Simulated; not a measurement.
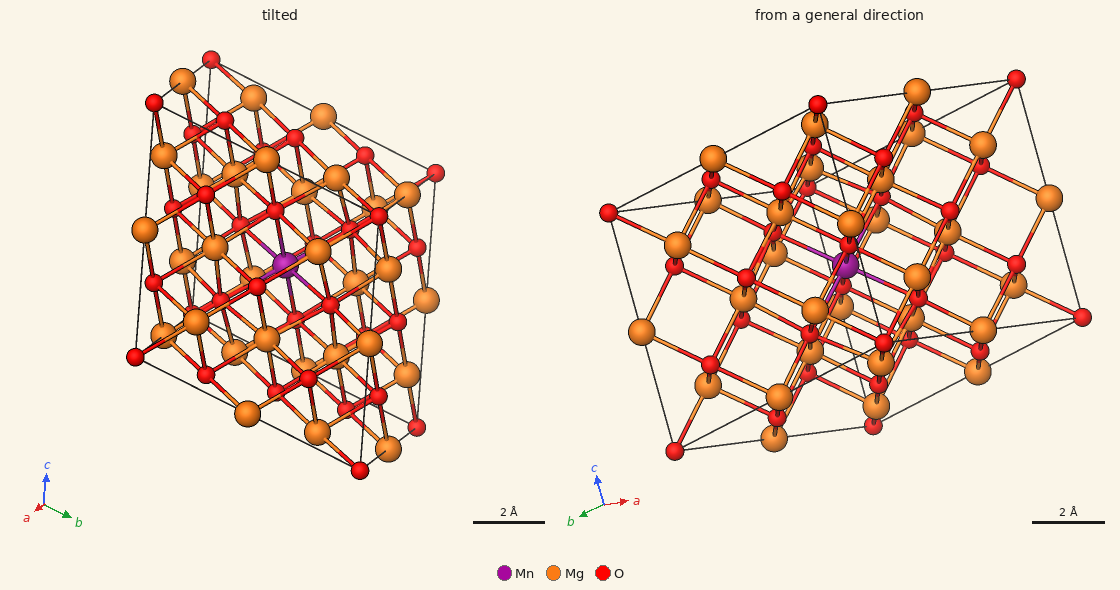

A ball-and-stick rendering, viewed slightly off an axis and from a general direction. The outline marks the supercell. The host is MgO, in a cell of 32 sites, and the cell carries a charge of -1.

### Where does the cell differ from the host, and how?

Manganese on a magnesium site (a substitutional impurity). It is bonded to six O in an octahedral arrangement at about 2.2 Å.

Results below were computed with DFT PBE, scalar-relativistic, plane waves, PAW; the settings were E_cut = 420 eV, k-point mesh 2×2×2, Gaussian smearing of 0.01 eV, collinear spins.

### Is the defect spin-polarised?

Yes, a net moment of 4.0 μB per cell in this solution.

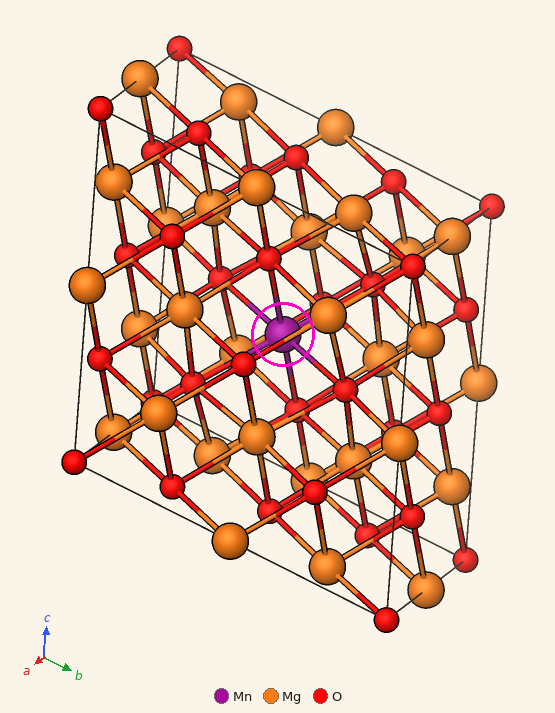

The same cell with a ring at the defect's site.

The atoms were relaxed in the host's cell with DFT PBE, scalar-relativistic, plane waves, PAW.

Run time: the PBE relaxation behind this (32 atoms in its input) needed 73 s of wall time on 4 threads of Arm Neoverse V1, with a peak memory of 1.3 GiB. The machine was shared, so the time is rough. The program was a development build.
